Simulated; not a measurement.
## A series of single points on TaN

System: TaN (6 atoms in the cell).
Method: DFT PBEsol, scalar-relativistic, plane waves, PAW, no spin polarisation.

The 6 runs differ only in the geometry, by a shift of atoms along one path in a fixed cell. The shift s is measured from run 4: N6 moves along the Cartesian direction (0.87, 0.50, 0.00), and N4 and N5 with it in fixed proportion. The structure derives from an entry of the Crystallography Open Database.

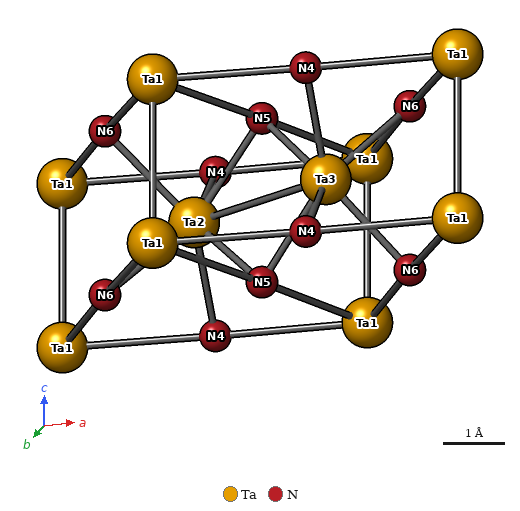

Figure 1. The structure of run 4 (ball-and-stick view of the cell of the calculation, seen at an oblique angle; atoms are numbered from 1 in the order of the input).

### Input of run 4
```yaml
crystal:
  lattice:
    - [5.205089413, 0.0, 0.0]
    - [-2.6025447065, 4.5077396606, 0.0]
    - [0.0, 0.0, 2.9035873944]
  atoms:
    - { symbol: Ta, position: [0.0, 0.0, 0.0] }
    - { symbol: Ta, position: [0.3333333333, 0.6666666667, 0.5] }
    - { symbol: Ta, position: [0.6666666667, 0.3333333333, 0.5] }
    - { symbol: "N", position: [0.5049914151, 0.0099828303, 0.0] }
    - { symbol: "N", position: [0.5049914151, 0.4950085849, 0.0] }
    - { symbol: "N", position: [-0.0099828303, 0.4950085849, 0.0] }
basis:
  ecutwfc: 420
kpoints:
  mp_grid: { grid: [12, 12, 16] }
hamiltonian:
  xc: pbesol
scf:
  occupations: { method: gaussian, width: 0.15 }
output:
  forces: true
  stress: true
  eigenvalues: true
```

Command:
```bash
dft run input.yaml --threads 2 --pin off --max-ram 5120MiB --backend cpu --events-out ev --progress --plain --runs-dir out
```

Run 5 differs from it as follows:
```diff
-    - { symbol: "N", position: [0.5049914151, 0.0099828303, 0.0] }
-    - { symbol: "N", position: [0.5049914151, 0.4950085849, 0.0] }
-    - { symbol: "N", position: [-0.0099828303, 0.4950085849, 0.0] }
+    - { symbol: "N", position: [0.501663805, 0.0033276101, 0.0] }
+    - { symbol: "N", position: [0.501663805, 0.498336195, 0.0] }
+    - { symbol: "N", position: [-0.0033276101, 0.498336195, 0.0] }
```

### Results, with one run withheld

| run | shift s of N6 (Å) | free energy per atom, from the lowest run given (meV) | pressure (GPa) | force along the path (eV/Å) |
| --- | --- | --- | --- | --- |
| 1 | −0.0600 | 98.70 | 3.58 | 13.869 |
| 2 | −0.0450 | 66.54 | 2.63 | 11.860 |
| 3 | −0.0300 | 39.39 | 1.82 | 9.863 |
| 4 | 0.0000 | 0.00 | 0.65 | 5.900 |
| 5 | 0.0300 | ? | ? | ? |
| 6 | 0.1050 | 17.22 | 1.16 | −7.877 |

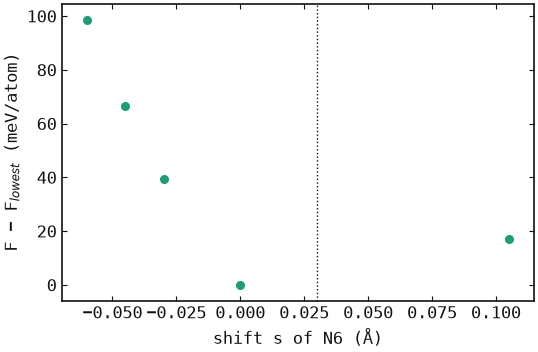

Figure 2. Free energy per atom of the runs given; the dotted line marks run 5.

What should run 5 give?

A cubic polynomial in the coordinate, fitted to the 5 runs given, misses them by at most 0.01 meV per atom. With x = s + 0.0060, it reads F = 6.29 − 1114.3 x + 11013 x² − 789.47 x³ (meV per atom). At run 5 it gives −19.59 meV per atom, and the run itself gives −19.65. The slope of the fit gives a force −dF/ds of 1.947 eV/Å along the path (summed over the atoms that move), and the printed forces give 1.964 eV/Å. The fit has its minimum at s = 0.0449 Å.

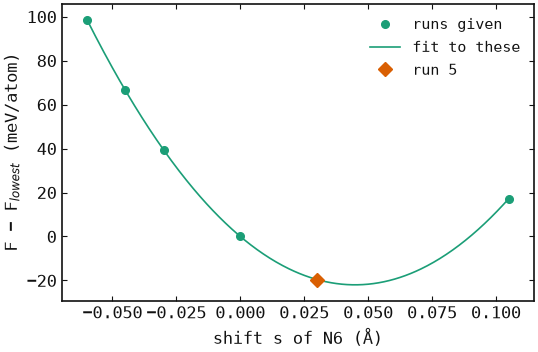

Figure 3. The fit and the withheld run.

### Output, shortened to warnings, some set-up lines, iterations and results (run 5)
```
Basis set: ecut = 420 eV, 1287 PW (Γ), exchange–correlation on 72×72×40 points (8 copies of the dense FFT grid, shifted against one another)
Symmetry: 12 space group operations
k-points: 171 of 2304 (time reversal used)
Initial density: superposition of atomic densities (neutral atoms: chi_scale 0, normalization atom), corrected by the library's trained network
[...]
SCF iter   1: F=—  HF=-30560.269068 eV  |F-HF|=—  |Δ(HF+E_count)|=         —  Δρ=1.17e-2  dr2=1.38e-1  ethr=1.77e-3  ⟨swp⟩=5.0  Hψ=22708  notcnv=0
SCF iter   2: F=—  HF=-30560.247613 eV  |F-HF|=—  |Δ(HF+E_count)|=   2.15e-2  Δρ=4.11e-3  dr2=1.37e-2  ethr=2.56e-4  ⟨swp⟩=1.3  Hψ=7076  notcnv=0  defer=4
SCF iter   3: F=—  HF=-30560.245155 eV  |F-HF|=—  |Δ(HF+E_count)|=   2.46e-3  Δρ=1.91e-3  dr2=2.79e-3  ethr=2.54e-5  ⟨swp⟩=2.1  Hψ=6348  notcnv=0  defer=4
SCF iter   4: F=—  HF=-30560.244494 eV  |F-HF|=—  |Δ(HF+E_count)|=   6.61e-4  Δρ=4.92e-4  dr2=1.53e-4  ethr=5.16e-6  ⟨swp⟩=2.0  Hψ=7620  notcnv=0  defer=4
SCF iter   5: F=—  HF=-30560.244457 eV  |F-HF|=—  |Δ(HF+E_count)|=   3.77e-5  Δρ=1.31e-4  dr2=7.33e-6  ethr=2.83e-7  ⟨swp⟩=2.0  Hψ=7971  notcnv=0  defer=4
SCF iter   6: F=—  HF=-30560.244502 eV  |F-HF|=—  |Δ(HF+E_count)|=   4.49e-5  Δρ=1.97e-5  dr2=3.10e-7  ethr=1.36e-8  ⟨swp⟩=2.9  Hψ=9967  notcnv=0  defer=4
SCF iter   7: F=-30560.244502 eV  HF=-30560.244502 eV  |F-HF|=2.35e-9  |Δ(HF+E_count)|=   3.51e-8  Δρ=2.84e-6  dr2=5.08e-9  ethr=1.85e-10  ⟨swp⟩=9.5  Hψ=22822  notcnv=0
SCF 1 converged in 7 iterations: F = -30560.244502 eV  dr2 = 5.08e-9
SCF converged after 7 iterations
Free energy (F): -30560.244502 eV
Harris-Foulkes:  -30560.244502 eV  (|F-HF|=2.35e-9)
Internal energy: -30560.234648 eV  (E = F + TS)
E sigma→0 (E₀):  -30560.239575 eV
Entropy (-TS):   -0.009853 eV (-1.642 meV/atom)
Fermi energy:    19.344221 eV
--- Per-component energies (eV) ---
  E_band       = -226.515005
  E_kinetic    = 1496.949624
  E_local      = -2083.427158  (includes V_loc(G=0)·N_el)
  E_nonlocal   = 188.736978
  E_hartree    = 709.487807
  E_xc         = -832.417411
  E_vxc        = -843.310641  (∫ρ·V_xc dr)
  E_paw        = -25185.944828  (= ΣΔE_a)
  E_vpaw       = -404.440929  (= ΣTr[D̂ρ^β])
  E_aug_tail   = 0.000870  (compensation charges beyond the density's cutoff)
  E_ewald      = -4854.345767
  E_core_change = 0.725236  (= ΣΔE_core)
  E_smearing   = -0.009853  (= −TS)
  E_closure    = 0.000000  (closes the sum)
  Σ components = -30560.244502   (vs F -30560.244502, Δ=0.00e0)
--- Forces (eV/Å), atoms counted from 1 ---
  atom   1  Ta     0.00000000     0.00000000     0.00000000
  atom   2  Ta     0.00000000    -0.00000000     0.00000000
  atom   3  Ta     0.00000000     0.00000000     0.00000000
  atom   4  N     -0.00000000    -0.65457924     0.00000000
  atom   5  N     -0.56688225     0.32728962     0.00000000
  atom   6  N      0.56688225     0.32728962     0.00000000
  max |Σ_I F_I| component: 5.55e-17 eV/Å
--- Stress (GPa, compression-positive) ---
       -0.147560       0.000000       0.000000
       -0.000000      -0.147560       0.000000
        0.000000       0.000000       0.473134
  P = ⅓ Tr σ = 0.0593 GPa (0.593 kbar)
```

Notes: Spin–orbit coupling is left out, which matters for Ta.

Time and hardware: 6 timed runs behind this (PBEsol single point; inputs of 6 atoms) needed 26 to 28 s of wall time each (median 27 s), on 2 threads of Intel Xeon at 2.5 GHz (Skylake/Cascade Lake). The hosts were shared, so the times are rough. The program was a development build.
